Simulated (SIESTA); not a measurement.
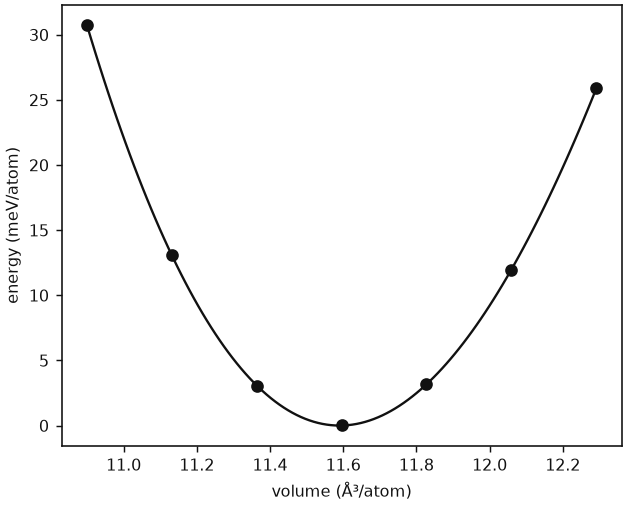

The plot gives the computed energy against volume for Ti₂O, space group P-3m1 (No. 164).

Structure:
```xyz
3
Lattice="2.9194 0.0000 0.0000 -1.4597 2.5283 0.0000 0.0000 0.0000 4.7130" Properties=species:S:1:pos:R:3 pbc="T T T"
Ti    0.0000    1.6855    3.3993
Ti    1.4597    0.8428    1.3137
O     0.0000    0.0000    0.0000
```

Method: DFT in numerical atomic orbitals with pseudopotentials, no spin polarisation; energies at scaled volumes of the given cell, shape and fractions fixed, counted from the fit's minimum, third-order Birch-Murnaghan fit (SIESTA 5.4.2). Level: LDA.

- k mesh: 10×10×6
- occupations: Fermi–Dirac
- smearing width: 0.05 eV
- potentials: PseudoDojo 0.4 standard, converted to PSML, two zetas on semicore shells
- program settings: basis DZP, mesh cutoff 800 Ry

From this curve and the settings, what does the calculation give for the pressure at the same points?

The pressure falls from 15.02 GPa at volume 10.90 Å³/atom to −11.24 GPa at 12.29 Å³/atom, and changes sign near 11.59 Å³/atom.

```json
{"volume (Å³/atom)": "10.90", "pressure (GPa)": "15.02"}
{"volume (Å³/atom)": "11.13", "pressure (GPa)": "9.48"}
{"volume (Å³/atom)": "11.36", "pressure (GPa)": "4.44"}
{"volume (Å³/atom)": "11.60", "pressure (GPa)": "-0.12"}
{"volume (Å³/atom)": "11.83", "pressure (GPa)": "-4.18"}
{"volume (Å³/atom)": "12.06", "pressure (GPa)": "-7.87"}
{"volume (Å³/atom)": "12.29", "pressure (GPa)": "-11.24"}
```

Note: mulliken charges mean little with such far-reaching orbitals; the atomic fractions, and in a volume scan the shape, are frozen while scaling, which makes layered, chain and framework solids too stiff.

Wall times with 3 atoms in the input, where recorded: LDA single point (6 runs), 79 to 88 s each; LDA equation of state, 9.9 min. They ran on one thread of Intel Xeon 6975P-C (Granite Rapids). Each time covers all that its run computed. The hosts were shared with other jobs, which can slow a run.
